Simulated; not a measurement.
**LiMnAs: a series of runs**

Runs on LiMnAs, each read by itself: gap and moments.

Method: DFT PBE, scalar-relativistic, plane waves, PAW.

### 1 Starting point

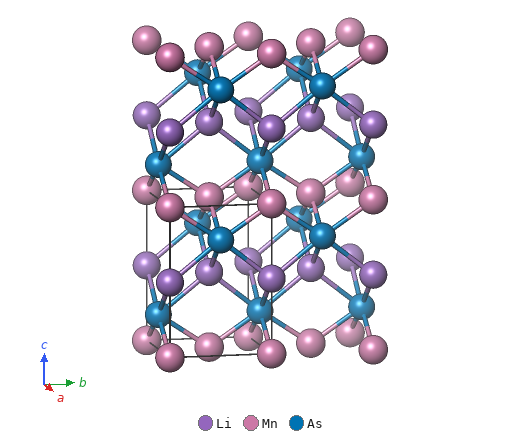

Start, viewed slightly off an axis; lithium purple, manganese pink, arsenic blue. 1×2×2 cells are drawn. Atoms on the faces are drawn again on the opposite ones.

As a file:

```cif
data_structure
_symmetry_space_group_name_H-M 'P 1'
_symmetry_Int_Tables_number 1
_cell_length_a 4.1002
_cell_length_b 4.1002
_cell_length_c 5.9883
_cell_angle_alpha 90.000
_cell_angle_beta 90.000
_cell_angle_gamma 90.000
_cell_volume 100.67
loop_
_atom_site_label
_atom_site_type_symbol
_atom_site_fract_x
_atom_site_fract_y
_atom_site_fract_z
_atom_site_occupancy
Li1 Li 0.00000 0.00000 0.50000 1
Li2 Li 0.50000 0.50000 0.50000 1
Mn1 Mn 0.00000 0.00000 0.00000 1
Mn2 Mn 0.50000 0.50000 0.00000 1
As1 As 0.00000 0.50000 0.77069 1
As2 As 0.50000 0.00000 0.22931 1
```

### 2 Volume x 0.97, shape and atoms relaxed

Input file input.yaml:

```yaml
crystal:
  lattice:
    - [4.1001853825, 0.0, 0.0]
    - [0.0, 4.1001853825, 0.0]
    - [0.0, 0.0, 5.9882660728]
  atoms:
    - { symbol: Li, position: [0.0, 0.0, 0.5] }
    - { symbol: Li, position: [0.5, 0.5, 0.5] }
    - { symbol: Mn, position: [0.0, 0.0, 0.0], spin: 3.54 }
    - { symbol: Mn, position: [0.5, 0.5, 0.0], spin: 3.54 }
    - { symbol: As, position: [0.0, 0.5, 0.7706858183] }
    - { symbol: As, position: [0.5, 0.0, 0.2293141817] }
basis:
  ecutwfc: 420
kpoints:
  mp_grid: { grid: [10, 10, 6] }
hamiltonian:
  xc: pbe
scf:
  occupations: { method: gaussian, width: 0.1 }
output:
  forces: true
  stress: true
  eigenvalues: true
  populations: true
magnetization:
  spin_polarized: true
relax:
  adjacent_minimum: "off"
  f_tol: 0.01
  max_steps: 30
  cell: { stress_tol: 0.1, fix: [volume] }
```

On the command line:

```sh
$ dft run input.yaml --threads 1 --pin off --max-ram 2560MiB --backend cpu --events-out ev --progress --plain --runs-dir out
```

Output, shortened:

```text
Warning: RAYON_NUM_THREADS=1 ignored (pool sized by the plan → 1); use --threads N
[...]
Pseudopotentials: kind: paw
Pseudopotential: Li, paw, valence charge 3, recommended cutoff 420 eV (normal), Li.paw
Pseudopotential: Mn, paw, valence charge 15, recommended cutoff 420 eV (normal), Mn.paw
Pseudopotential: As, paw, valence charge 15, recommended cutoff 420 eV (normal), As.paw
Functional definition: PBE
[...]
Crystal: 6 atoms, lattice volume = 100.672 Å³
Basis set: ecut = 420 eV, 1941 PW (Γ), exchange–correlation on 60×60×90 points (8 copies of the dense FFT grid, shifted against one another)
Bands: 44, of which v1, the nominal top of the filled ones, is band 33 counted from 1 (32 counted from 0)
Symmetry: 16 space group operations
Space group: P4/nmm (ITA 129), of the structure as read, at distance tolerance 4.7e-5 Å
Magnetic group: BNS 129.411 (UNI 1071), of the structure as read, at distance tolerance 4.7e-5 Å
k-points: 84 of 600
[...]
Starting moments: Σ|m| = 7.08 μB on 2 of 6 sites
[...]
SCF iter   1: F=—  HF=-17919.406724 eV  |F-HF|=—  |Δ(HF+E_count)|=         —  Δρ=4.79e-2 (↑4.79e-2 ↓2.83e-2)  dr2=5.36e0  dr2_m=1.83e-1  M=6.960 μB ∫|m|=7.278 μB  β_m=0.30  ethr=3.10e-3  ⟨swp⟩=5.8  Hψ=24764  notcnv=0  defer=41
[...]
spin=Collinear: Kerker preconditioning applied to the charge; magnetization (m = ρ↑ − ρ↓) channel mixes plain (no charge-response kernel on spin).
[...]
WARN: an SCF from antiferromagnetic starting moments (0.00, 0.00, -3.54, 3.54, 0.00, 0.00 Bohr magnetons, atom by atom) was not made, by what the run has read of turns of its moments that order reads lower: the deck asks for what bars it, or types moments that do [...]
  atom   2  Li    -0.00000000     0.00000000    -0.00000000
  atom   3  Mn     0.00000000     0.00000000    -0.00000000
  atom   4  Mn    -0.00000000     0.00000000     0.00000000
  atom   5  As    -0.00000000     0.00000000    -0.00633715
  atom   6  As     0.00000000     0.00000000     0.00633715
[...]
--- Stress (GPa, compression-positive) ---
        0.666145       0.000000      -0.000000
        0.000000       0.666145      -0.000000
       -0.000000      -0.000000       0.771469
  P = ⅓ Tr σ = 0.7013 GPa (7.013 kbar)
--- Band table (eV; the first three rows and the last of 168) ---
[...]
--- Relaxed structure (2 steps of the walk, 2 accepted, 1 SCFs on fresh bases) ---
  F+E_penalty+E_count = -17921.08153736 eV   max|allowed force component| = 6.337e-3 eV/Å   (the final SCF, on the basis selected at the relaxed cell)
  cell:  # Å, volume = 100.6719 Å³
    - [4.094814631720625, 8.487464250514052e-35, 0.0]
    - [8.487464250514052e-35, 4.094814631720625, 0.0]
    - [0.0, 0.0, 6.003984770246366]
  atoms:
    - { symbol: Li, position: [6.269019749128545e-37, 2.010764683385949e-87, 0.5] }
    - { symbol: Li, position: [0.49999999999999994, 0.49999999999999994, 0.5] }
    - { symbol: Mn, position: [-1.529029207104524e-38, -6.28363963558109e-89, -3.017574033687305e-21] }
    - { symbol: Mn, position: [0.49999999999999994, 0.49999999999999994, -3.017574033687273e-21] }
    - { symbol: As, position: [-4.739990542024016e-37, 0.49999999999999994, 0.7705955836401464] }
    - { symbol: As, position: [0.49999999999999994, 1.3363823550460978e-51, 0.22940441635985365] }
--- Löwdin populations: 6 sites ---
  site symbol       q [e]    m [muB]
     0     Li      2.3859     0.0178
     1     Li      2.3859     0.0178
     2     Mn     14.3629     3.2629
     3     Mn     14.3629     3.2629
     4     As     15.9570    -0.0890
     5     As     15.9570    -0.0890
  spilling = 0.008917 (of n_electrons = 66.000000)
```

Caution: the run may have ended on a state that is not the lowest.

Run time: 2.1 min. Hardware: 1 thread of Intel Xeon Platinum 8488C (Sapphire Rapids), shared host; peak memory 0.82 GiB.

### 3 Volume x 1.03, shape and atoms relaxed

input.yaml: that of step 2 with these lines changed.

```diff
@@ -2,5 +2,5 @@
   lattice:
-    - [4.1001853825, 0.0, 0.0]
-    - [0.0, 4.1001853825, 0.0]
-    - [0.0, 0.0, 5.9882660728]
+    - [4.1830397334, 0.0, 0.0]
+    - [0.0, 4.1830397334, 0.0]
+    - [0.0, 0.0, 6.1092737472]
   atoms:
```

On the command line:

```sh
$ dft run input.yaml --threads 1 --pin off --max-ram 2560MiB --backend cpu --events-out ev --progress --plain --runs-dir out
```

Output, shortened:

```text
Warning: RAYON_NUM_THREADS=1 ignored (pool sized by the plan → 1); use --threads N
[...]
[... 5 set-up lines as earlier in the session ...]
[...]
Crystal: 6 atoms, lattice volume = 106.899 Å³
Basis set: ecut = 420 eV, 2077 PW (Γ), exchange–correlation on 60×60×90 points (8 copies of the dense FFT grid, shifted against one another)
Bands: 44, of which v1, the nominal top of the filled ones, is band 33 counted from 1 (32 counted from 0)
[... 2 set-up lines as earlier in the session ...]
Magnetic group: BNS 129.411 (UNI 1071), of the structure as read, at distance tolerance 4.7e-5 Å
k-points: 84 of 600
[...]
Starting moments: Σ|m| = 7.08 μB on 2 of 6 sites
[...]
WARN: an SCF from antiferromagnetic starting moments (0.00, 0.00, -3.54, 3.54, 0.00, 0.00 Bohr magnetons, atom by atom) was not made, by what the run has read of turns of its moments that order reads lower: the deck asks for what bars it, or types moments that do [...]
  F+E_penalty+E_count = -17921.08005278 eV   max|allowed force component| = 1.322e-4 eV/Å   (the final SCF, on the basis selected at the relaxed cell)
  cell:  # Å, volume = 106.8990 Å³
    - [4.187826329610195, 4.2437321252984283e-35, 0.0]
    - [4.2437321252984283e-35, 4.187826329610195, 0.0]
    - [0.0, 0.0, 6.095316189070429]
  atoms:
    - { symbol: Li, position: [8.149417253117583e-38, 1.0116517969387344e-37, 0.5] }
    - { symbol: Li, position: [0.49999999999999994, 0.49999999999999994, 0.5] }
    - { symbol: Mn, position: [-1.4022617963123013e-36, -8.992460417233195e-38, -1.1831217231916374e-20] }
    - { symbol: Mn, position: [0.49999999999999994, 0.49999999999999994, -1.1831217231916374e-20] }
    - { symbol: As, position: [9.413981999290999e-37, 0.49999999999999994, 0.7718741744774246] }
    - { symbol: As, position: [0.49999999999999994, 8.992460417233248e-38, 0.22812582552257543] }
--- Löwdin populations: 6 sites ---
  site symbol       q [e]    m [muB]
     0     Li      2.3933     0.0248
     1     Li      2.3933     0.0248
     2     Mn     14.2868     3.6342
     3     Mn     14.2868     3.6342
     4     As     16.0347    -0.0494
     5     As     16.0347    -0.0494
  spilling = 0.008640 (of n_electrons = 66.000000)
```

Caution: the run may have ended on a state that is not the lowest.

It took 2.7 min on 1 thread of Intel Xeon Platinum 8488C (Sapphire Rapids), shared host; peak memory 0.85 GiB.

### 4 Volume x 1.06, shape and atoms relaxed

input.yaml: that of step 3 with these lines changed.

```diff
@@ -2,5 +2,5 @@
   lattice:
-    - [4.1830397334, 0.0, 0.0]
-    - [0.0, 4.1830397334, 0.0]
-    - [0.0, 0.0, 6.1092737472]
+    - [4.2280963608, 0.0, 0.0]
+    - [0.0, 4.2280963608, 0.0]
+    - [0.0, 0.0, 6.1539285942]
   atoms:
@@ -10,4 +10,4 @@
     - { symbol: Mn, position: [0.5, 0.5, 0.0], spin: 3.54 }
-    - { symbol: As, position: [0.0, 0.5, 0.7706858183] }
-    - { symbol: As, position: [0.5, 0.0, 0.2293141817] }
+    - { symbol: As, position: [0.0, 0.5, 0.7718741745] }
+    - { symbol: As, position: [0.5, 0.0, 0.2281258255] }
 basis:
```

On the command line:

```sh
$ dft run input.yaml --threads 1 --pin off --max-ram 2560MiB --backend cpu --events-out ev --progress --plain --runs-dir out
```

Output, shortened:

```text
Warning: RAYON_NUM_THREADS=1 ignored (pool sized by the plan → 1); use --threads N
[...]
[... 5 set-up lines as earlier in the session ...]
[...]
Crystal: 6 atoms, lattice volume = 110.013 Å³
Basis set: ecut = 420 eV, 2137 PW (Γ), exchange–correlation on 60×60×90 points (8 copies of the dense FFT grid, shifted against one another)
Bands: 44, of which v1, the nominal top of the filled ones, is band 33 counted from 1 (32 counted from 0)
[... 1 set-up line as earlier in the session ...]
Space group: P4/nmm (ITA 129), of the structure as read, at distance tolerance 4.8e-5 Å
Magnetic group: BNS 129.411 (UNI 1071), of the structure as read, at distance tolerance 4.8e-5 Å
k-points: 84 of 600
[...]
Starting moments: Σ|m| = 7.08 μB on 2 of 6 sites
[...]
WARN: an SCF from antiferromagnetic starting moments (0.00, 0.00, -3.58, 3.58, 0.00, 0.00 Bohr magnetons, atom by atom) was not made, by what the run has read of turns of its moments that order reads lower: the deck asks for what bars it, or types moments that do [...]
--- Relaxed structure (3 steps of the walk, 3 accepted, 1 SCFs on fresh bases) ---
  F+E_penalty+E_count = -17921.05359347 eV   max|allowed force component| = 5.756e-6 eV/Å   (the final SCF, on the basis selected at the relaxed cell)
  cell:  # Å, volume = 110.0125 Å³
    - [4.228520772260629, 1.327683803430008e-36, 0.0]
    - [1.327683803430008e-36, 4.228520772260629, 0.0]
    - [0.0, 0.0, 6.152693331614119]
  atoms:
    - { symbol: Li, position: [-9.15611754878637e-37, 2.965544145355909e-38, 0.4999999999999999] }
    - { symbol: Li, position: [0.5, 0.5, 0.4999999999999999] }
    - { symbol: Mn, position: [9.526810566955856e-37, -1.927603694481341e-37, -5.872683093893131e-21] }
    - { symbol: Mn, position: [0.5, 0.5, -5.872683093893193e-21] }
    - { symbol: As, position: [-3.8181380871457325e-37, 0.5, 0.7727379344911105] }
    - { symbol: As, position: [0.5, -1.4827720726779523e-38, 0.227262065508889] }
--- Löwdin populations: 6 sites ---
  site symbol       q [e]    m [muB]
     0     Li      2.3966     0.0284
     1     Li      2.3966     0.0284
     2     Mn     14.2580     3.7589
     3     Mn     14.2580     3.7589
     4     As     16.0644    -0.0342
     5     As     16.0644    -0.0342
  spilling = 0.008516 (of n_electrons = 66.000000)
```

Caution: the run may have ended on a state that is not the lowest.

Wall time 2.8 min (1 thread of Intel Xeon Platinum 8488C (Sapphire Rapids), shared host); peak memory 0.88 GiB.

### 5 Results

| step | level | volume (Å³/atom) | pressure (GPa) | gap on the mesh (eV) | largest spin moment (μB) | time |
| --- | --- | --- | --- | --- | --- | --- |
| 2 | PBE, scalar-relativistic | 16.779 | 0.7 | metal | 3.00 | 2.1 min |
| 3 | PBE, scalar-relativistic | 17.816 | -0.9 | metal | 3.35 | 2.7 min |
| 4 | PBE, scalar-relativistic | 18.335 | -1.8 | metal | 3.47 | 2.8 min |

A relaxation can end in another state than it starts from.

Each row holds for the state that its run reached, which need not be the ground state, so the rows aren't joined into a trend here.
